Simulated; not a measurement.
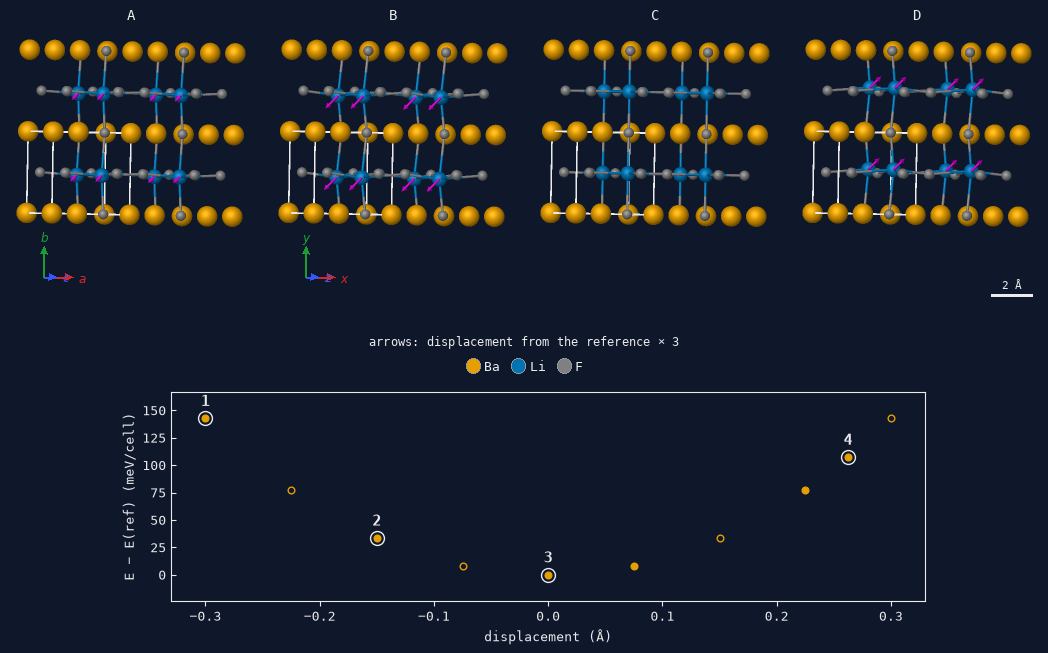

Energy scan for a crystal of BaLiF₃ (Pm-3m), in which the whole Li sublattice is shifted rigidly, along Cartesian [1 1 0], all else fixed. The frames are shuffled; the numbered points of the plot belong to them. Hollow markers are points alike by symmetry, not computed again. Style: ball-and-stick. Shown: the cell of the calculation, repeated 2 × 2 × 2 with one cell outlined, along the c axis, with a slight tilt. Purple arrows: displacements from the reference.

Method: DFT LDA, scalar-relativistic, plane waves, PAW. Set-up: plane-wave cutoff 420 eV; k-point mesh 6 × 6 × 6; occupations gaussian; smearing width 0.05 eV; no spin polarisation. Energies (free energies at the smearing named) are counted from the cell as listed in its source, which wasn't relaxed.

Which frame belongs to which numbered point?

Point 1 is frame B (the displacement −0.30 Å, 142.8 meV/cell); 2 is frame A (the displacement −0.15 Å, 33.6 meV/cell); 3 is frame C (the displacement 0.00 Å, 0.0 meV/cell); 4 is frame D (the displacement 0.2625 Å, 107.4 meV/cell). The lowest computed point lies at the displacement 0.00 Å (0.0 meV/cell). A fit over the points gives a curvature at zero of about 3 eV/Å² per cell. The well is symmetric. At the highest point the shortest interatomic distance is 1.79 Å, against 1.99 Å in the reference. The distortion takes the space group from Pm-3m to Amm2.

Timing: 6 of the runs behind this (LDA single point; inputs of 5 atoms) took 1.8 to 7.2 s of wall time each (median 6.5 s), on one thread (processor not recorded). The program was a development build.
